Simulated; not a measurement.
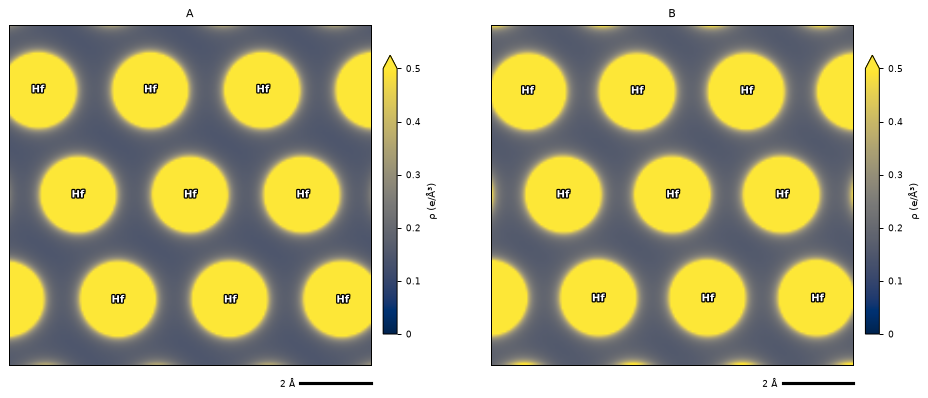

Hf. The valence pseudo-density of two cells that differ in size and shape, on the (001) plane of each (indices in the axes of the calculation cell), at one length scale and on one colour scale: A has 24.7 Å³ an atom and B 22.9.

Space group I4/mmm.

Method: DFT PBEsol, scalar-relativistic, plane waves, PAW.

The density is the valence pseudo-density of a PAW calculation; it isn't the true density close to the nuclei.

The larger cell:

```
CELL_PARAMETERS angstrom
-1.89525 1.80500 1.80500
1.89525 -1.80500 1.80500
1.89525 1.80500 -1.80500
ATOMIC_POSITIONS crystal
Hf 0.00000 0.00000 0.00000
```

The smaller cell: a = 3.101 Å, b = 3.101 Å, c = 3.101 Å, α = 110.83°, β = 108.79°, γ = 108.79°.

Question: What changes from the larger cell to the smaller?

Answer: From the larger cell to the smaller, the shortest Hf–Hf contact goes from 3.18 to 3.10 Å, and the density at its midpoint from 0.17 to 0.19 e/Å³; the pressure goes from −12 to −7 GPa.

Run times: of two timed runs behind this (PBEsol single point), the shorter needed 4.2 s of wall time and the longer 4.3 s, on one thread of AMD EPYC 9R45 (Zen 5). The hosts were shared, and the program was a development build.
